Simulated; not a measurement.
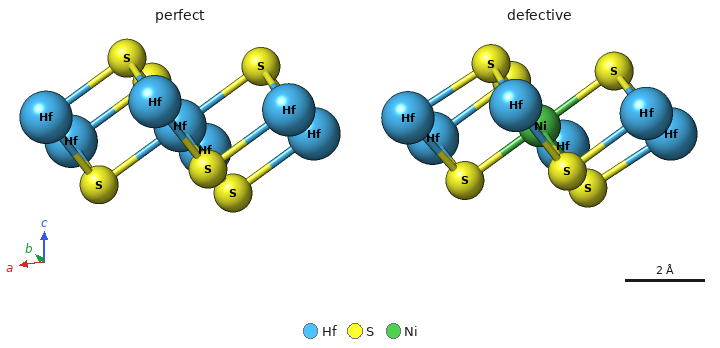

Left: perfect HfS₂. Right: the same region with one point defect, after relaxing the atoms in a supercell of 27 sites. A ball-and-stick model of the atoms within 3.8 Å of one point, seen from a free direction.

Method: DFT PBE+D3(BJ), scalar-relativistic, plane waves, PAW. (plane-wave cutoff 420 eV; k-point mesh 2 × 2 × 2; occupations gaussian; smearing width 0.01 eV; mesh shifted by (0.5, 0.5, 0.5); collinear spin) The cell is small and the k-mesh coarse, so the numbers are rough. A uniform background neutralises the charged cell. The axes drawn are those of the host's conventional cell.

### What kind of defect was made?

A hafnium atom is replaced by nickel.

The charge state of the cell is −1.

### How does the lattice respond?

In the host the Hf atom has 6 S at 2.54 Å; the Ni atom ends with 6 S at 2.34 to 2.57 Å. Of the host's atoms, a sulfur atom moves furthest from its site, by 0.20 Å. The cell's net moment is 1.00 μB.

Wall times with 27 atoms in the input, where recorded: PBE+D3(BJ) single point, 6.6 s; PBE+D3(BJ) relaxation, 7.4 min. They ran on 4 threads of Arm Neoverse V2. The times give a sense of scale, and aren't a controlled comparison. The machines were shared, and the program was a development build.
